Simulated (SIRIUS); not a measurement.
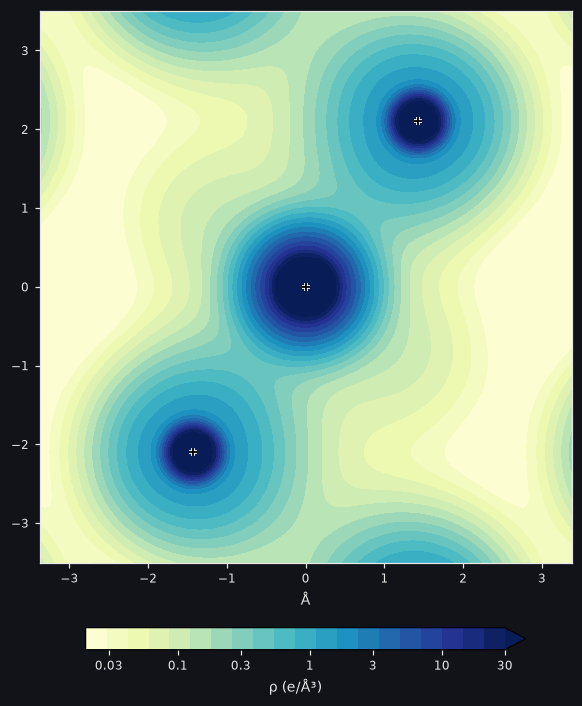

The total electron density on a plane through atoms (crosses mark nuclei in the plane).

Computed with Kohn-Sham DFT of a periodic cell, PBEsol, all-electron FP-LAPW in SIRIUS.

Candidates:
A. PtS₂, a = 3.54 Å, b = 3.54 Å, c = 5.04 Å, α = 90.00°, β = 90.00°, γ = 120.00°. Space group P-3m1; not relaxed (largest force 1.0 eV/Å).
B. HfS₂, a = 3.64 Å, b = 3.64 Å, c = 6.06 Å, α = 90.00°, β = 90.00°, γ = 120.00°. Space group P-3m1; a cell that goes back to a database of computed crystals (as listed there, or changed since), not necessarily the ambient phase.
C. BaS, a = 6.39 Å, b = 6.39 Å, c = 6.39 Å, α = 90.00°, β = 90.00°, γ = 90.00°. Space group Fm-3m.

### Which system is this?

Candidate B: HfS₂ on the (110) plane of the conventional cell, which holds Hf and S. Hf–S (2.54 Å): ρ is about 0.46 e/Å³ halfway.

Run times: 3 timed runs behind this (PBEsol single point; inputs of 2 to 3 atoms) needed 59 s to 4.1 min of wall time each, on one thread of various AMD EPYC, Arm Neoverse and Intel Xeon processors. The hosts were shared with other jobs.
